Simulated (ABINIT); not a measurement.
Optical-spectrum calculation, with input and output: PrO (part 1 of 2)

PrO (Fm-3m, 2 atoms in the cell), computed with Kohn-Sham DFT of a periodic cell, PBE, PseudoDojo NC SR PBE v0.4 lanthanides 3+ (4f in core; v0.4.1 standard for the other elements), spin-polarised (ABINIT 10.8.3).

The structure derives from a Materials Project entry.

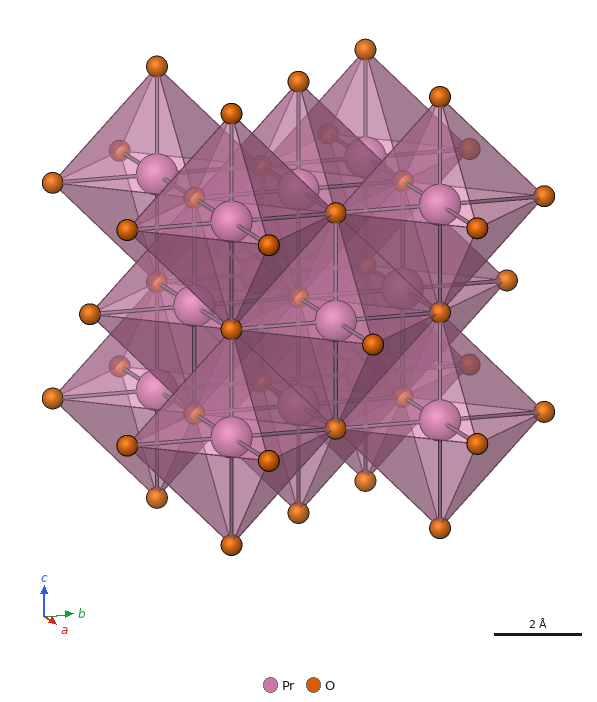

Figure 1. The input geometry (polyhedral view of the cell 4 times as large as that of the calculation, set on its symmetry axes, seen slightly off an axis; polyhedra are completed across the faces of the cell).

**Input**
```
ndtset 3

pp_dirpath "./"
pseudos "Pr.upf, O.upf"

acell 3.6075608068 3.6075608068 3.6075608068 Angstrom
rprim
     0.0000000000     0.7071067812     0.7071067812
     0.7071067812     0.0000000000     0.7071067812
     0.7071067812     0.7071067812     0.0000000000
ntypat 2
znucl 59 8
natom 2
typat 1 2
chkprim 0
chksymtnons 0
tolsym 1.0e-6
xred
            0.0            0.0            0.0
            1/2            1/2            1/2

ecut 42.0
ecutsm 0.5

ngkpt 6 6 6
nshiftk 4
shiftk
     0.5000000000     0.5000000000     0.5000000000
     0.5000000000     0.0000000000     0.0000000000
     0.0000000000     0.5000000000     0.0000000000
     0.0000000000     0.0000000000     0.5000000000
istwfk *1

ixc 11

occopt 3
tsmear 0.05 eV

nsppol 2
spinat
     0.0000000000     0.0000000000     2.0000000000
     0.0000000000     0.0000000000     0.0000000000

nstep 80

iomode 3
prteig 0
prtebands 0

nband1 16
tolvrs1 1.0e-12
prtden1 1
prtwf1 0
kptopt1 1

iscf2 -3
getden2 1
nband2 18
nbdbuf2 4
tolwfr2 1.0e-12
nstep2 120
prtden2 0
kptopt2 1

optdriver3 8
wfk_task3 "wfk_optics_fullbz"
getwfk3 2
nband3 14
kptopt3 1
prtevk3 1
inclvkb3 2
```

**File optic.abi**
```
&FILES
 ddkfile_1 = 'runo_DS3_1_EVK.nc',
 ddkfile_2 = 'runo_DS3_2_EVK.nc',
 ddkfile_3 = 'runo_DS3_3_EVK.nc',
 wfkfile = 'runo_DS3_WFK.nc'
/
&PARAMETERS
 broadening = 0.003675,
 domega = 0.002,
 maxomega = 0.8,
 scissor = 0.000000,
 tolerance = 0.002
/
&COMPUTATIONS
 num_lin_comp = 1,
 lin_comp = 11,
 num_nonlin_comp = 0
/
```

Launch command:
```bash
abinit run.abi > log 2>&1
optic optic.abi > optic.log 2>&1
```

**Log**
```
.Version 10.8.3 of ABINIT
 DATASET    1 : space group Fm -3 m (#225); Bravais cF (face-center cubic)
================================================================================
 Values of the parameters that define the memory need for DATASET  1.
     intxc =       0    ionmov =       0      iscf =       7    lmnmax =       7
     lnmax =       7     mgfft =      40  mpssoang =       4    mqgrid =    3001
     natom =       2  nloc_mem =       1    nspden =       2   nspinor =       1
    nsppol =       2      nsym =      48    n1xccc =    2501    ntypat =       2
    occopt =       3   xclevel =       2
       mpw =        2928          nfft =       64000          nkpt =          28
================================================================================
================================================================================

 DATASET    2 : space group Fm -3 m (#225); Bravais cF (face-center cubic)
================================================================================
 Values of the parameters that define the memory need for DATASET  2.
     intxc =       0    ionmov =       0      iscf =      -3    lmnmax =       7
     lnmax =       7     mgfft =      40  mpssoang =       4    mqgrid =    3001
     natom =       2  nloc_mem =       1    nspden =       2   nspinor =       1
    nsppol =       2      nsym =      48    n1xccc =    2501    ntypat =       2
    occopt =       3   xclevel =       2
       mpw =        2928          nfft =       64000          nkpt =          28
================================================================================
================================================================================

 DATASET    3 : space group Fm -3 m (#225); Bravais cF (face-center cubic)
================================================================================
 Values of the parameters that define the memory need for DATASET  3.
     intxc =       0    ionmov =       0      iscf =       7    lmnmax =       7
     lnmax =       7     mgfft =      40  mpssoang =       4    mqgrid =    3001
     natom =       2  nloc_mem =       1    nspden =       2   nspinor =       1
    nsppol =       2      nsym =      48    n1xccc =    2501    ntypat =       2
    occopt =       3   xclevel =       2
       mpw =        2928          nfft =       64000          nkpt =          28
================================================================================
================================================================================

--------------------------------------------------------------------------------
------------- Echo of variables that govern the present computation ------------
--------------------------------------------------------------------------------
 -outvars: echo values of preprocessed input variables --------
            acell      6.8173019074E+00  6.8173019074E+00  6.8173019074E+00 Bohr
              amu      1.40907650E+02  1.59994000E+01
          chkprim           0
      chksymtnons           0
             ecut      4.20000000E+01 Hartree
           ecutsm      5.00000000E-01 Hartree
           getden1          0
           getden2          1
           getden3          0
           getwfk1          0
           getwfk2          0
           getwfk3          2
             iscf1          7
             iscf2         -3
             iscf3          7
              ixc          11
           jdtset        1    2    3
         kptrlatt        6   -6    6     -6    6    6     -6   -6    6
          kptrlen      5.78467249E+01
            natom           2
            nband1         16
            nband2         18
            nband3         14
           nbdbuf1          0
           nbdbuf2          4
           nbdbuf3          0
           ndtset           3
            ngfft          40      40      40
             nkpt          28
           nspden           2
           nsppol           2
            nstep1         80
            nstep2        120
            nstep3         80
             nsym          48
           ntypat           2
           occopt           3
        optdriver1          0
        optdriver2          0
        optdriver3          8
           prtden1          1
           prtden2          0
           prtden3          1
        prtebands           0
           prteig           0
           prtevk1          0
           prtevk2          0
           prtevk3          1
            prtwf1          0
            prtwf2          1
            prtwf3          1
            rprim      0.0000000000E+00  7.0710678120E-01  7.0710678120E-01
                       7.0710678120E-01  0.0000000000E+00  7.0710678120E-01
                       7.0710678120E-01  7.0710678120E-01  0.0000000000E+00
           shiftk      5.00000000E-01  5.00000000E-01  5.00000000E-01
          spgroup         225
           spinat      0.0000000000E+00  0.0000000000E+00  2.0000000000E+00
                       0.0000000000E+00  0.0000000000E+00  0.0000000000E+00
           tolsym      1.00000000E-06
           tolvrs1     1.00000000E-12
           tolvrs2     0.00000000E+00
           tolvrs3     0.00000000E+00
           tolwfr1     0.00000000E+00
           tolwfr2     1.00000000E-12
           tolwfr3     0.00000000E+00
           tsmear      1.83746611E-03 Hartree
            typat      1  2
         wfk_task1          0
         wfk_task2          0
         wfk_task3          7
           xangst      0.0000000000E+00  0.0000000000E+00  0.0000000000E+00
                       2.5509307101E+00  2.5509307101E+00  2.5509307101E+00
            xcart      0.0000000000E+00  0.0000000000E+00  0.0000000000E+00
                       4.8205604082E+00  4.8205604082E+00  4.8205604082E+00
             xred      0.0000000000E+00  0.0000000000E+00  0.0000000000E+00
                       5.0000000000E-01  5.0000000000E-01  5.0000000000E-01
            znucl       59.00000    8.00000

================================================================================

 chkinp: Checking input parameters for consistency, jdtset=   1.

 chkinp: Checking input parameters for consistency, jdtset=   2.

 chkinp: Checking input parameters for consistency, jdtset=   3.

================================================================================
== DATASET  1 ==================================================================

--- !DatasetInfo
iteration_state: {dtset: 1, }
dimensions: {natom: 2, nkpt: 28, mband: 16, nsppol: 2, nspinor: 1, nspden: 2, mpw: 2928, }
cutoff_energies: {ecut:  42.0, pawecutdg:  -1.0, }
electrons: {nelect:   1.70000000E+01, charge:   0.00000000E+00, occopt:   3.00000000E+00, tsmear:   1.83746611E-03, }
meta: {optdriver: 0, ionmov: 0, optcell: 0, iscf: 7, paral_kgb: 0, }
...

 Exchange-correlation functional for the present dataset will be:
  GGA: Perdew-Burke-Ernzerhof functional - ixc=11
  J.P.Perdew, K.Burke, M.Ernzerhof, PRL 77, 3865 (1996)

 Real(R)+Recip(G) space primitive vectors, cartesian coordinates (Bohr,Bohr^-1):
 R(1)=  0.0000000  4.8205604  4.8205604  G(1)= -0.1037224  0.1037224  0.1037224
 R(2)=  4.8205604  0.0000000  4.8205604  G(2)=  0.1037224 -0.1037224  0.1037224
 R(3)=  4.8205604  4.8205604  0.0000000  G(3)=  0.1037224  0.1037224 -0.1037224
 Unit cell volume ucvol=  2.2403846E+02 bohr^3
 Angles (23,13,12)=  6.00000000E+01  6.00000000E+01  6.00000000E+01 degrees

 getcut: wavevector=  0.0000  0.0000  0.0000  ngfft=  40  40  40
         ecut(hartree)=     42.000   => boxcut(ratio)=   2.01121

--- Pseudopotential description ------------------------------------------------
- pspini: atom type   1  psp file is ./Pr.upf
  59.00000  11.00000  180302                  znucl, zion, pspdat
12 -101130 3 -1 1772                          pspcod,pspxc,lmax,lloc,mmax
     nproj     2     2     2     1

- pspini: atom type   2  psp file is ./O.upf
   8.00000   6.00000  171031                  znucl, zion, pspdat
12 -101130 2 -1 936                           pspcod,pspxc,lmax,lloc,mmax
     nproj     2     2     1     0

   7.04758419E+02                                ecore*ucvol(ha*bohr**3)
--------------------------------------------------------------------------------

================================================================================

--- !BeginCycle
iteration_state: {dtset: 1, }
solver: {iscf: 7, nstep: 80, nline: 4, wfoptalg: 0, }
tolerances: {tolvrs: 1.00E-12, }
...

     iter   Etot(hartree)      deltaE(h)  residm     vres2   difmagsph maxmagsph
 ETOT  1  -53.321443521816    -5.332E+01 7.295E-02 1.700E+03 1.006E-01 1.006E-01
 ETOT  2  -53.017147061905     3.043E-01 1.256E-02 4.429E+03 5.967E-02 5.983E-02
 ETOT  3  -53.487940369583    -4.708E-01 7.770E-03 8.960E+01 3.235E-02 3.512E-02
 ETOT  4  -53.496608712605    -8.668E-03 1.538E-03 5.924E-01 2.098E-02 2.283E-02
 ETOT  5  -53.496668594945    -5.988E-05 7.583E-04 1.723E-01 1.070E-02 1.212E-02
 ETOT  6  -53.496692804277    -2.421E-05 8.182E-04 3.395E-02 4.701E-03 7.422E-03
 ETOT  7  -53.496699648805    -6.845E-06 3.081E-04 2.397E-03 6.810E-03 6.116E-04
 ETOT  8  -53.496699820888    -1.721E-07 3.071E-04 1.126E-04 6.284E-04 2.950E-05
 ETOT  9  -53.496699824325    -3.437E-09 1.029E-04 1.901E-05 4.158E-05 5.836E-05
 ETOT 10  -53.496699826592    -2.267E-09 1.025E-04 2.633E-07 3.809E-05 2.026E-05
 ETOT 11  -53.496699826637    -4.533E-11 5.172E-05 5.321E-09 1.665E-05 3.620E-06
 ETOT 12  -53.496699826639    -2.011E-12 8.249E-05 1.495E-10 3.348E-06 2.721E-07
 ETOT 13  -53.496699826638     1.542E-12 5.057E-05 1.826E-12 2.584E-07 1.368E-08
 ETOT 14  -53.496699826638    -2.061E-13 7.866E-05 4.618E-14 0.000E+00 0.000E+00

 At SCF step   14       vres2   =  4.62E-14 < tolvrs=  1.00E-12 =>converged.

 Cartesian components of stress tensor (hartree/bohr^3)
  sigma(1 1)=  9.68053676E-06  sigma(3 2)=  0.00000000E+00
  sigma(2 2)=  9.68053676E-06  sigma(3 1)=  0.00000000E+00
  sigma(3 3)=  9.68053676E-06  sigma(2 1)=  0.00000000E+00

--- !ResultsGS
iteration_state: {dtset: 1, }
comment   : Summary of ground state results
lattice_vectors:
- [  0.0000000,   4.8205604,   4.8205604, ]
- [  4.8205604,   0.0000000,   4.8205604, ]
- [  4.8205604,   4.8205604,   0.0000000, ]
lattice_lengths: [   6.81730,    6.81730,    6.81730, ]
lattice_angles: [ 60.000,  60.000,  60.000, ] # degrees, (23, 13, 12)
lattice_volume:   2.2403846E+02
convergence: {deltae: -2.061E-13, res2:  4.618E-14, residm:  7.866E-05, diffor: null, }
etotal    :  -5.34966998E+01
entropy   :   0.00000000E+00
fermie    :   3.65866368E-01
cartesian_stress_tensor: # hartree/bohr^3
- [  9.68053676E-06,   0.00000000E+00,   0.00000000E+00, ]
- [  0.00000000E+00,   9.68053676E-06,   0.00000000E+00, ]
- [  0.00000000E+00,   0.00000000E+00,   9.68053676E-06, ]
pressure_GPa:  -2.8481E-01
xred      :
- [  0.0000E+00,   0.0000E+00,   0.0000E+00, Pr]
- [  5.0000E-01,   5.0000E-01,   5.0000E-01,  O]
cartesian_forces: # hartree/bohr
- [ -0.00000000E+00,  -0.00000000E+00,  -0.00000000E+00, ]
- [ -0.00000000E+00,  -0.00000000E+00,  -0.00000000E+00, ]
force_length_stats: {min:   0.00000000E+00, max:   0.00000000E+00, mean:   0.00000000E+00, }
...

 Integrated electronic and magnetization densities in atomic spheres:
```

Cost: the ABINIT run behind this (2 atoms in its input) took 4.5 min of wall time on one thread of Arm Neoverse V1. The host was shared with other jobs, which can slow a run.
